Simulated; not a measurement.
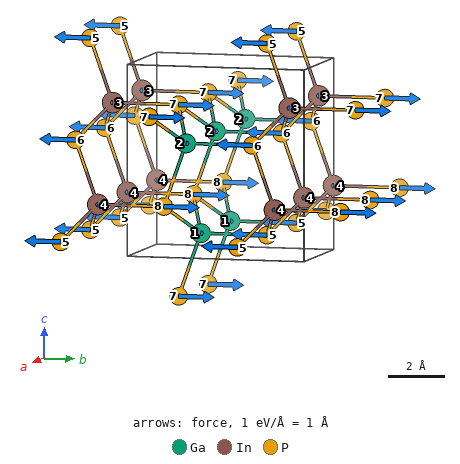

Starting geometry of a crystal of InGaP₂ (set up in P3m1) with the computed forces as blue arrows. A ball-and-stick model of the cell of the calculation, repeated 2 × 1 × 1 with one cell outlined, seen slightly off an axis.

Case: 2 of 4 Ga sites taken by In, cell and atoms relaxed.

Theory: DFT PBEsol, scalar-relativistic, plane waves, PAW. Set-up: plane-wave cutoff 420 eV; k-point mesh 8 × 4 × 4; occupations gaussian; smearing width 0.02 eV; no spin polarisation; cell and atoms relaxed; force threshold 0.015 eV/Å; at most 60 steps.

Is this structure relaxed? If not, where do the atoms go?

It isn't relaxed: the largest force vector, on P atoms, is 1.36 eV/Å. The atoms end up moving mostly along the starting forces (cosine between the two patterns 0.98). The largest moves relative to the cell, 0.11 Å, are those of P5 and P6. P6 goes along −b. By element the largest moves are P 0.11 Å, In 0.02 Å. Ga stays in place. The volume changes by +0.2 %, with a 3.991 → 3.987 Å (−0.1 %), b 6.564 → 6.595 Å (+0.5 %), c 6.913 → 6.904 Å (−0.1 %). Some distances before and after: Ga1–P5 2.457 → 2.357 Å, In3–P7 2.457 → 2.545 Å, In3–P5 2.448 → 2.493 Å, Ga1–P7 2.448 → 2.416 Å. Among the angles between lasting bonds that change: P5–In3–P6 109.2° → 106.2°, In3–P6–In3 109.2° → 106.2°, P5–In3–P7 109.7° → 112.6°. The space group stays P3m1 (No. 156). Over 4 accepted moves (5 points after the start) the energy falls by 34.8 meV per atom. The largest force component goes from 1.4 to 0.0014 eV/Å. The pressure goes from 1.03 to 0.01 GPa. At 1 point the geometry stayed and the basis and grid were re-selected for the new cell (energy shift of less than 0.05 meV per atom at most each time). Cost: 3.8 min on 1 thread of Intel(R) Xeon(R) Platinum 8259CL CPU @ 2.50GHz (Skylake/Cascade Lake) (shared host), peak memory 0.64 GiB.
